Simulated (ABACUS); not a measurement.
## Band-structure run, with input and output: SnTe

- system: SnTe (2 atoms in the cell)
- method: Kohn-Sham DFT of a periodic cell, PBE, SPMS ONCV 1.0 PBE, no spin polarisation (ABACUS 3.10.1)

The structure derives from an entry of the Crystallography Open Database. It belongs to a series of runs on one base structure; here: bands on the converged density.

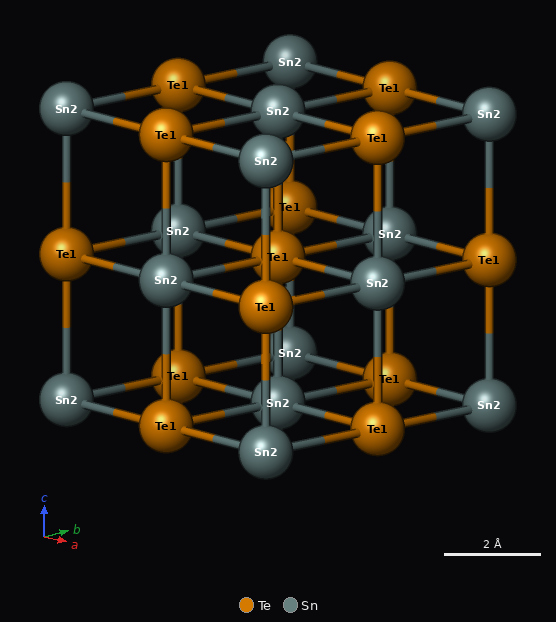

Figure 1. The input geometry (ball-and-stick view of the cell 4 times as large as that of the calculation, set on its symmetry axes, seen at an oblique angle; atoms are numbered from 1 in the order of the input). Near neighbours in the crystal (not all of them lie inside the picture): Te has 6 Sn at 3.15 Å; Sn has 6 Te at 3.15 Å.

The input:
```
INPUT_PARAMETERS
suffix              SnTe
calculation         nscf
basis_type          pw
pseudo_dir          ./
symmetry            -1
dft_functional      pbe
ecutwfc             83.0
pseudo_rcut         10
nspin               1
nbands              25
ks_solver           dav
smearing_method     fd
smearing_sigma      0.00367493
scf_thr             1e-08
scf_nmax            100
mixing_type         broyden
mixing_beta         0.7
init_chg            file
pw_diag_thr         1e-07
out_band            1
kpar                4
```

File STRU:
```
ATOMIC_SPECIES
Te 127.6000 52_Te_16_2.3_2.3_pbe_n_v1.0.upf
Sn 118.7100 50_Sn_14_2.5_3.0_pbe_n_v1.0.upf

LATTICE_CONSTANT
1.8897261246

LATTICE_VECTORS
0.0000000000 3.1508500000 3.1508500000
3.1508500000 0.0000000000 3.1508500000
3.1508500000 3.1508500000 0.0000000000

ATOMIC_POSITIONS
Direct

Te
0.0
1
0.5000000000 0.5000000000 0.5000000000 1 1 1

Sn
0.0
1
0.0000000000 0.0000000000 0.0000000000 1 1 1
```

File KPT:
```
K_POINTS
12
Line
0.00000000 0.00000000 0.00000000 10 // G
0.50000000 0.00000000 0.50000000 10 // X
0.50000000 0.25000000 0.75000000 10 // W
0.37500000 0.37500000 0.75000000 10 // K
0.00000000 0.00000000 0.00000000 10 // G
0.50000000 0.50000000 0.50000000 10 // L
0.62500000 0.25000000 0.62500000 10 // U
0.50000000 0.25000000 0.75000000 10 // W
0.50000000 0.50000000 0.50000000 10 // L
0.37500000 0.37500000 0.75000000 1 // K
0.62500000 0.25000000 0.62500000 10 // U
0.50000000 0.00000000 0.50000000 1 // X
```

Run on 4 threads of Intel Xeon (Sapphire Rapids), 16 GiB of memory available, shared host.

Launch command:
```bash
OMP_NUM_THREADS=1 mpirun -np 4 abacus > log
```

Log:
```
ABACUS v3.10.1

               Atomic-orbital Based Ab-initio Computation at UStc

 ------------------------------------------------------------------------------------

 READING GENERAL INFORMATION
                           global_out_dir = OUT.SnTe/
                           global_in_card = INPUT
                               pseudo_dir = ./
                              orbital_dir =
                                    DSIZE = 4
                                    GSIZE = 1

 READING UNITCELL INFORMATION
                                    ntype = 2
                  lattice constant (Bohr) = 1.88973
              lattice constant (Angstrom) = 1

 READING ATOM TYPE 1
                               atom label = Te
                      L=0, number of zeta = 1
                      L=1, number of zeta = 1
                      L=2, number of zeta = 1
             number of atom for this type = 1

 READING ATOM TYPE 2
                               atom label = Sn
                      L=0, number of zeta = 1
                      L=1, number of zeta = 1
                      L=2, number of zeta = 1
             number of atom for this type = 1

                        TOTAL ATOM NUMBER = 2
DIRECT COORDINATES
    atom                   x                   y                   z     mag                  vx                  vy                  vz
taud_Te1            0.5000000000        0.5000000000        0.5000000000  0.0000        0.0000000000        0.0000000000        0.0000000000
taud_Sn1            0.0000000000        0.0000000000        0.0000000000  0.0000        0.0000000000        0.0000000000        0.0000000000

                          Volume (Bohr^3) = 422.192
                             Volume (A^3) = 62.5623

 Lattice vectors: (Cartesian coordinate: in unit of a_0)
                   +0            +3.15085            +3.15085
             +3.15085                  +0            +3.15085
             +3.15085            +3.15085                  +0
 Reciprocal vectors: (Cartesian coordinate: in unit of 2 pi/a_0)
            -0.158687           +0.158687           +0.158687
            +0.158687           -0.158687           +0.158687
            +0.158687           +0.158687           -0.158687
 The esolver type has been set to : ksdft_pw

                PAO radial cut off (Bohr) = 10

 Read in pseudopotential file is 52_Te_16_2.3_2.3_pbe_n_v1.0.upf
                     pseudopotential type = NC
          exchange-correlation functional = PBE
                 nonlocal core correction = 1
                        valence electrons = 16
                                     lmax = 2
                           number of zeta = 3
                     number of projectors = 6
                           L of projector = 0
                           L of projector = 0
                           L of projector = 1
                           L of projector = 1
                           L of projector = 2
                           L of projector = 2
                PAO radial cut off (Bohr) = 10

 Read in pseudopotential file is 50_Sn_14_2.5_3.0_pbe_n_v1.0.upf
                     pseudopotential type = NC
          exchange-correlation functional = PBE
                 nonlocal core correction = 1
                        valence electrons = 14
                                     lmax = 2
                           number of zeta = 3
                     number of projectors = 6
                           L of projector = 0
                           L of projector = 0
                           L of projector = 1
                           L of projector = 1
                           L of projector = 2
                           L of projector = 2
     initial pseudo atomic orbital number = 18

 SETUP THE ELECTRONS NUMBER
            electron number of element Te = 16
      total electron number of element Te = 16
            electron number of element Sn = 14
      total electron number of element Sn = 14
            AUTOSET number of electrons:  = 30
                           occupied bands = 15
                                   NBANDS = 25
                                   NLOCAL = 18

%%%%%%%%%%%%%%%%%%%%%%%%%%%%%%%%%%%%%%%%%%%%%%%%%%%%%%%%%%%%%%%%%%%%%%%%%%%%%%%%%%%%%%%%%%%%%%%%%%%%%%%%%%
 Warning: the number of valence electrons in pseudopotential > 6 for Te: [Kr] 4d10 5s2 5p4
 Warning: the number of valence electrons in pseudopotential > 4 for Sn: [Kr] 4d10 5s2 5p2
 Pseudopotentials with additional electrons can yield (more) accurate outcomes, but may be less efficient.
 If you're confident that your chosen pseudopotential is appropriate, you can safely ignore this warning.
%%%%%%%%%%%%%%%%%%%%%%%%%%%%%%%%%%%%%%%%%%%%%%%%%%%%%%%%%%%%%%%%%%%%%%%%%%%%%%%%%%%%%%%%%%%%%%%%%%%%%%%%%%

 SETUP THE PLANE WAVE BASIS
 energy cutoff for charge/potential (unit:Ry) = 332
            fft grid for charge/potential = [ 50, 50, 50 ]
                        fft grid division = [ 1, 1, 1 ]
        big fft grid for charge/potential = [ 50, 50, 50 ]
                                     nbxx = 125000
                                     nrxx = 125000

 SETUP PLANE WAVES FOR CHARGE/POTENTIAL
                    number of plane waves = 43215
                         number of sticks = 1627

 PARALLEL PW FOR CHARGE/POTENTIAL
     PROC   COLUMNS(POT)             PW
        1           1627          43215
 --------------- sum -------------------
        1           1627          43215
                            number of |g| = 400
                                  max |g| = 30.0166
                                  min |g| = 0

----------- Double Check Mixing Parameters Begin ------------
mixing_type: broyden
mixing_beta: 0.7
mixing_gg0: 1
mixing_gg0_min: 0.1
mixing_ndim: 8
----------- Double Check Mixing Parameters End ------------

 SETUP K-POINTS
                                    nspin = 1
                                   nkstot = 102
K-POINTS DIRECT COORDINATES
 KPOINTS    DIRECT_X    DIRECT_Y    DIRECT_Z  WEIGHT
       1  0.00000000  0.00000000  0.00000000  1.0000
       2  0.05000000  0.00000000  0.05000000  1.0000
       3  0.10000000  0.00000000  0.10000000  1.0000
       4  0.15000000  0.00000000  0.15000000  1.0000
       5  0.20000000  0.00000000  0.20000000  1.0000
       6  0.25000000  0.00000000  0.25000000  1.0000
       7  0.30000000  0.00000000  0.30000000  1.0000
       8  0.35000000  0.00000000  0.35000000  1.0000
       9  0.40000000  0.00000000  0.40000000  1.0000
      10  0.45000000  0.00000000  0.45000000  1.0000
      11  0.50000000  0.00000000  0.50000000  1.0000
      12  0.50000000  0.02500000  0.52500000  1.0000
      13  0.50000000  0.05000000  0.55000000  1.0000
      14  0.50000000  0.07500000  0.57500000  1.0000
      15  0.50000000  0.10000000  0.60000000  1.0000
      16  0.50000000  0.12500000  0.62500000  1.0000
      17  0.50000000  0.15000000  0.65000000  1.0000
      18  0.50000000  0.17500000  0.67500000  1.0000
      19  0.50000000  0.20000000  0.70000000  1.0000
      20  0.50000000  0.22500000  0.72500000  1.0000
      21  0.50000000  0.25000000  0.75000000  1.0000
      22  0.48750000  0.26250000  0.75000000  1.0000
      23  0.47500000  0.27500000  0.75000000  1.0000
      24  0.46250000  0.28750000  0.75000000  1.0000
      25  0.45000000  0.30000000  0.75000000  1.0000
      26  0.43750000  0.31250000  0.75000000  1.0000
      27  0.42500000  0.32500000  0.75000000  1.0000
      28  0.41250000  0.33750000  0.75000000  1.0000
      29  0.40000000  0.35000000  0.75000000  1.0000
      30  0.38750000  0.36250000  0.75000000  1.0000
[... 72 further k points ...]

           k-point number in this process = 26
       minimum distributed K point number = 25

[... K-POINTS CARTESIAN COORDINATES: 26 rows ...]

[... K-POINTS DIRECT COORDINATES: 26 rows ...]

 SETUP PLANE WAVES FOR WAVE FUNCTIONS
     energy cutoff for wavefunc (unit:Ry) = 83
              fft grid for wave functions = [ 50, 50, 50 ]
                    number of plane waves = 6423
                         number of sticks = 451

 PARALLEL PW FOR WAVE FUNCTIONS
     PROC   COLUMNS(POT)             PW
        1            451           6423
 --------------- sum -------------------
        1            451           6423

 SETUP NONLOCAL PSEUDOPOTENTIALS IN PLANE WAVE BASIS
 Te non-local projectors:
 projector 1 L=0
 projector 2 L=0
 projector 3 L=1
 projector 4 L=1
 projector 5 L=2
 projector 6 L=2
 Sn non-local projectors:
 projector 1 L=0
 projector 2 L=0
 projector 3 L=1
 projector 4 L=1
 projector 5 L=2
 projector 6 L=2
      TOTAL NUMBER OF NONLOCAL PROJECTORS = 36

 Init Non-Local PseudoPotential table :
 Init Non-Local-Pseudopotential done.

                                     npwx = 5434

 Make real space PAO into reciprocal space.
       max mesh points in Pseudopotential = 1001
     dq(describe PAO in reciprocal space) = 0.01
                                    max q = 1098

 number of pseudo atomic orbitals for Te is 3
WARNING: norm of atomic wavefunction # 3 of atomic type Te is 0.999974, renormalized

 number of pseudo atomic orbitals for Sn is 3
WARNING: norm of atomic wavefunction # 2 of atomic type Sn is 0.999999, renormalized
WARNING: norm of atomic wavefunction # 3 of atomic type Sn is 0.999616, renormalized

 -------------------------------------------
 NONSELF-CONSISTENT
 -------------------------------------------
                                 init_chg = file
 try to read charge from file
 Read in the charge density: OUT.SnTe//SnTe-CHARGE-DENSITY.restart

 PW ALGORITHM --------------- ION=   1  ELEC=   1--------------------------------

 k(1/102) Iter steps (avg)=10 threshold=1e-07

 k(2/102) Iter steps (avg)=10 threshold=1e-07
 k(3/102) Iter steps (avg)=9 threshold=1e-07
 k(4/102) Iter steps (avg)=10 threshold=1e-07
 k(5/102) Iter steps (avg)=10 threshold=1e-07
 k(6/102) Iter steps (avg)=17 threshold=1e-07
 k(7/102) Iter steps (avg)=17 threshold=1e-07

 k(8/102) Iter steps (avg)=30 threshold=1e-07
 k(9/102) Iter steps (avg)=29 threshold=1e-07
 k(10/102) Iter steps (avg)=14 threshold=1e-07

 k(11/102) Iter steps (avg)=16 threshold=1e-07
 k(12/102) Iter steps (avg)=15 threshold=1e-07
 k(13/102) Iter steps (avg)=18 threshold=1e-07
 k(14/102) Iter steps (avg)=13 threshold=1e-07
 k(15/102) Iter steps (avg)=18 threshold=1e-07
 k(16/102) Iter steps (avg)=14 threshold=1e-07
 k(17/102) Iter steps (avg)=25 threshold=1e-07
 k(18/102) Iter steps (avg)=20 threshold=1e-07
 k(19/102) Iter steps (avg)=18 threshold=1e-07
 k(20/102) Iter steps (avg)=17 threshold=1e-07
 k(21/102) Iter steps (avg)=16 threshold=1e-07
 k(22/102) Iter steps (avg)=15 threshold=1e-07
 k(23/102) Iter steps (avg)=16 threshold=1e-07
 k(24/102) Iter steps (avg)=19 threshold=1e-07
 k(25/102) Iter steps (avg)=17 threshold=1e-07
 k(26/102) Iter steps (avg)=19 threshold=1e-07
[... levels at 26 k points of this process ...]

 Density error is 0.00000000000
                          Error Threshold = 1.00000000000e-07
----------------------------------------------------------
     Energy           Rydberg                 eV
----------------------------------------------------------
 E_KohnSham     -340.1285625203      -4627.6865028258
 E_KS(sigma->0) -340.1284286632      -4627.6846816061
 E_Harris       -340.1285625203      -4627.6865028258
 E_band         -23.7336228491       -322.9125049313
 E_one_elec     -117.6971403465      -1601.3517470182
 E_Hartree      72.1765112349        982.0118145550
 E_xc           -79.5880780474       -1082.8513543135
 E_Ewald        -215.0195876470      -2925.4915736096
 E_entropy(-TS) -0.0002677143        -0.0036424394
 E_descf        0.0000000000         0.0000000000
 E_exx          0.0000000000         0.0000000000
 E_Fermi        0.7932401750         10.7925862622
----------------------------------------------------------

 charge density convergence is achieved
 final etot is -4627.6865028 eV
 EFERMI = 10.792586262 eV

 STATE ENERGY(eV) AND OCCUPATIONS    NSPIN == 1
 1/26 kpoint (Cartesian) = 0.0000 0.0000 0.0000 (5329 pws)
       1       -26.3488      0.0196078
       2       -26.3488      0.0196078
       3       -26.3463      0.0196078
       4       -26.3463      0.0196078
       5       -26.3463      0.0196078
       6       -11.1674      0.0196078
       7       -11.1674      0.0196078
       8       -11.1661      0.0196078
       9       -11.1661      0.0196078
      10       -11.1661      0.0196078
      11       -2.05262      0.0196078
      12        6.07052      0.0196078
      13        8.61838      0.0196078
      14        8.61838      0.0196078
      15        8.61838      0.0196078
      16        14.1296    2.03028e-31
      17        14.1296    2.03027e-31
      18        14.1296    2.03027e-31
      19        15.5444    1.04440e-43
      20        15.5444    1.04440e-43
      21        15.5444    1.04440e-43
      22        17.6730    3.38836e-62
      23        17.6914    2.34449e-62
      24        17.6914    2.34449e-62
      25        18.6927    4.71235e-71

 2/26 kpoint (Cartesian) = 0.0000 0.015869 0.0000 (5401 pws)
       1       -26.3488      0.0196078
       2       -26.3488      0.0196078
       3       -26.3463      0.0196078
       4       -26.3463      0.0196078
       5       -26.3463      0.0196078
       6       -11.1678      0.0196078
       7       -11.1673      0.0196078
       8       -11.1662      0.0196078
       9       -11.1659      0.0196078
      10       -11.1659      0.0196078
      11       -2.02423      0.0196078
      12        5.89898      0.0196078
      13        8.56497      0.0196078
      14        8.56497      0.0196078
      15        8.86042      0.0196078
      16        13.6444    3.32353e-27
      17        14.1308    1.98216e-31
      18        14.1308    1.98216e-31
      19        15.3629    3.94038e-42
      20        15.6998    4.66867e-45
      21        15.6998    4.66867e-45
      22        17.7215    1.28306e-62
      23        17.9270    2.10595e-64
      24        18.0360    2.38262e-65
      25        18.9486    2.81919e-73

 3/26 kpoint (Cartesian) = 0.0000 0.031737 0.0000 (5385 pws)
       1       -26.3488      0.0196078
       2       -26.3487      0.0196078
       3       -26.3464      0.0196078
       4       -26.3462      0.0196078
       5       -26.3462      0.0196078
       6       -11.1690      0.0196078
       7       -11.1669      0.0196078
       8       -11.1665      0.0196078
       9       -11.1652      0.0196078
      10       -11.1652      0.0196078
      11       -1.93991      0.0196078
      12        5.51863      0.0196078
      13        8.41639      0.0196078
      14        8.41639      0.0196078
      15        9.42692      0.0196078
      16        12.6651    1.06570e-18
      17        14.1613    1.07758e-31
      18        14.1613    1.07758e-31
      19        14.9711    9.95550e-39
      20        16.1261    9.24875e-49
      21        16.1261    9.24874e-49
      22        17.8118    2.11003e-63
      23        18.3783    2.53335e-68
      24        18.5362    1.07629e-69
      25        19.9544    5.17627e-82

 4/26 kpoint (Cartesian) = 0.0000 0.047606 0.0000 (5385 pws)
       1       -26.3488      0.0196078
       2       -26.3487      0.0196078
       3       -26.3464      0.0196078
       4       -26.3461      0.0196078
       5       -26.3461      0.0196078
       6       -11.1709      0.0196078
       7       -11.1669      0.0196078
       8       -11.1664      0.0196078
       9       -11.1641      0.0196078
      10       -11.1641      0.0196078
      11       -1.80236      0.0196078
      12        5.09850      0.0196078
      13        8.20146      0.0196078
      14        8.20146      0.0196078
      15        9.96097      0.0196078
      16        11.7996    3.51378e-11
      17        14.2553    1.64152e-32
      18        14.2553    1.64152e-32
      19        14.5397    5.55884e-35
      20        16.7561    3.11881e-54
      21        16.7561    3.11881e-54
      22        17.9616    1.05509e-64
      23        18.6009    2.95013e-70
      24        19.3298    1.37701e-76
      25        21.3967        0.00000

 5/26 kpoint (Cartesian) = 0.0000 0.063475 0.0000 (5373 pws)
       1       -26.3488      0.0196078
       2       -26.3486      0.0196078
       3       -26.3465      0.0196078
       4       -26.3459      0.0196078
       5       -26.3459      0.0196078
       6       -11.1733      0.0196078
       7       -11.1674      0.0196078
       8       -11.1658      0.0196078
       9       -11.1626      0.0196078
      10       -11.1626      0.0196078
      11       -1.61692      0.0196078
      12        4.71630      0.0196078
      13        7.95395      0.0196078
      14        7.95395      0.0196078
      15        9.65346      0.0196078
      16        11.9110    3.78392e-12
      17        14.1347    1.83383e-31
      18        14.4207    6.01709e-34
      19        14.4207    6.01709e-34
      20        17.5406    4.78150e-61
      21        17.5406    4.78150e-61
      22        18.1696    1.64506e-66
      23        18.8494    2.05126e-72
      24        20.2414    1.66450e-84
      25        22.9603        0.00000

 6/26 kpoint (Cartesian) = 0.0000 0.079344 0.0000 (5353 pws)
       1       -26.3489      0.0196078
       2       -26.3485      0.0196078
       3       -26.3465      0.0196078
       4       -26.3457      0.0196078
       5       -26.3457      0.0196078
       6       -11.1761      0.0196078
       7       -11.1680      0.0196078
       8       -11.1651      0.0196078
       9       -11.1610      0.0196078
      10       -11.1610      0.0196078
      11       -1.39279      0.0196078
      12        4.40564      0.0196078
      13        7.70378      0.0196078
      14        7.70378      0.0196078
      15        8.72365      0.0196078
      16        12.7881    9.11263e-20
      17        13.7793    2.23876e-28
      18        14.6468    6.53027e-36
      19        14.6468    6.53026e-36
      20        18.4334    8.41170e-69
      21        18.4472    6.38856e-69
      22        18.4472    6.38856e-69
      23        19.1549    4.55459e-75
      24        21.2467        0.00000
      25        24.3519        0.00000

[... levels at 20 further k points ...]

 --------------------------------------------
 !FINAL_ETOT_IS -4627.686502825799 eV
 --------------------------------------------

 Output bands in file: OUT.SnTe/BANDS_1.dat
```

Key numbers:

- outcome: converged
- space group (tolerance 0.01 Å): Fm-3m (225)
- electrons treated: 30
- Fermi energy of the self-consistent step: 10.814 eV
- gap on the band path: 0.10 eV
- wall time: 16 s (CPU time 64 s)
- peak memory: 0.64 GiB
